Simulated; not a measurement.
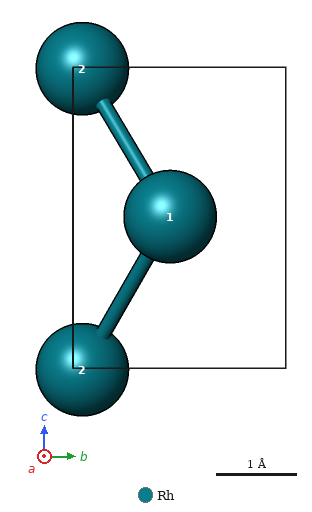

Solid Rh (set up in P-1), before the relaxation. Style: ball-and-stick. Shown: the cell of the calculation, along the a axis.

Case: all atoms moved at random, sigma 0.25 Å for each component; relaxed back.

Method: DFT PBEsol, scalar-relativistic, plane waves, PAW.

The input:
```yaml
crystal:
  lattice:
    - [0.0, -1.8899965799, -1.8899965799]
    - [0.0, 1.8899965799, -1.8899965799]
    - [3.7799931598, 0.0, 0.0]
  atoms:
    - { symbol: Rh, position: [0.4672266844, 0.4563026555, 0.5042522937] }
    - { symbol: Rh, position: [0.0327733156, 0.0436973445, -0.0042522937] }
basis:
  ecutwfc: 420
kpoints:
  mp_grid: { grid: [12, 12, 10] }
hamiltonian:
  xc: pbesol
scf:
  occupations: { method: gaussian, width: 0.15 }
output:
  forces: true
  stress: true
  eigenvalues: true
relax:
  adjacent_minimum: "off"
  f_tol: 0.01
  max_steps: 80
```

Run as
```bash
dft run input.yaml --threads 4 --pin off --max-ram 2560MiB --backend cpu --events-out ev --progress --plain --runs-dir out
```

Where does the relaxation end?

Answer. After 2 accepted moves (3 points after the start) the energy has fallen by 154 meV per atom. The largest force component goes from 2.1 to 0.0076 eV/Å. 1 step only repeated the SCF at the same geometry. The largest moves, 0.15 Å, are those of Rh1 and Rh2. Rh1 goes roughly along [2 3 0]. The lattice vectors keep their values. Near-neighbour distances that change, for instance: Rh1–Rh2 2.906 → 2.672 Å, Rh1–Rh2 (another image) 2.453 → 2.674 Å, Rh1–Rh2 (another image) 2.864 → 2.672 Å, Rh1–Rh2 (another image) 2.502 → 2.674 Å. The space group (tolerance 0.01 Å) goes from P-1 (No. 2) to Fm-3m (No. 225). The run took 20 s on 4 threads of Intel(R) Xeon(R) Processor @ 2.30GHz, on a shared host, peak memory 0.7 GiB.

After the run, drawn alike:

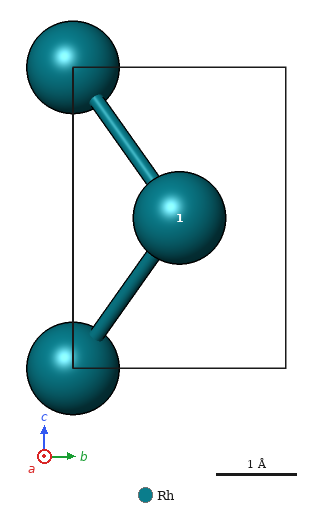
